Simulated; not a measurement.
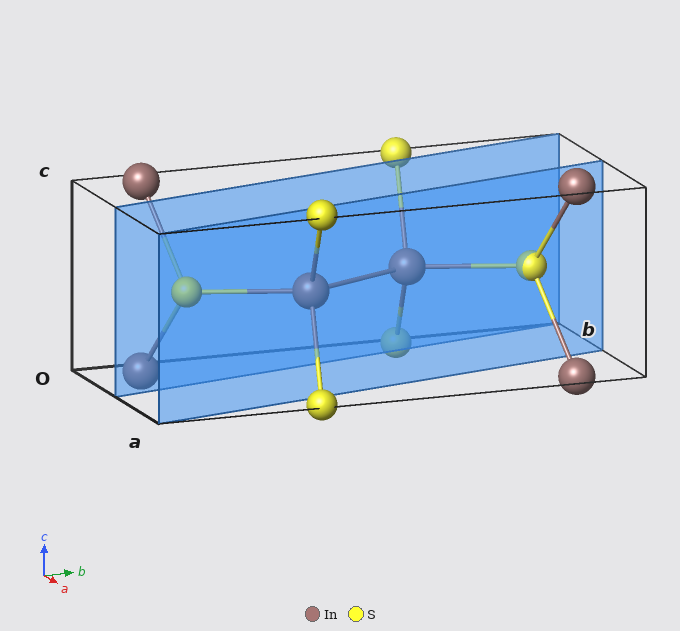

For InS, coordinates from a relaxation with the program, DFT, PBE, plane waves, PAW: every member of one family of equally spaced planes, hx + ky + lz = a whole number, that cuts the unit cell is shaded (one member passes through the origin O, touching the cell only at an edge or corner). All values are computed from the atomic coordinates in the standard setting (tolerance 0.002 Å).

a = 4.851 Å, b = 10.716 Å, c = 4.003 Å, α = 90.00°, β = 90.00°, γ = 90.00°.

Which (hkl) family is drawn?

Answer. (2 1 0); the opposite sign names the same planes. The member next to the origin meets the axes a at 1/2, b at 1, c never.

What is the spacing?

Answer. d = 2.366 Å.

Which atoms of the cell lie in these planes (within 0.03 Å)?

Answer. No atom.

The space group is No. 58, Pnnm. How many reflections hkl are equivalent to this one (itself included), and does it occur?

Answer. 4 reflections are equivalent in the Laue class mmm. The space group allows the reflection.

The PBE relaxation behind this (8 atoms in its input) took 48 s on 2 threads of AMD EPYC 7R13 (Zen 3), with a peak memory of 0.76 GiB. The command was `dft run input.yaml --threads 2 --pin off --max-ram 29491MiB --backend cpu --events-out ev --progress --plain --runs-dir out`. The host was shared, and the program was a development build.
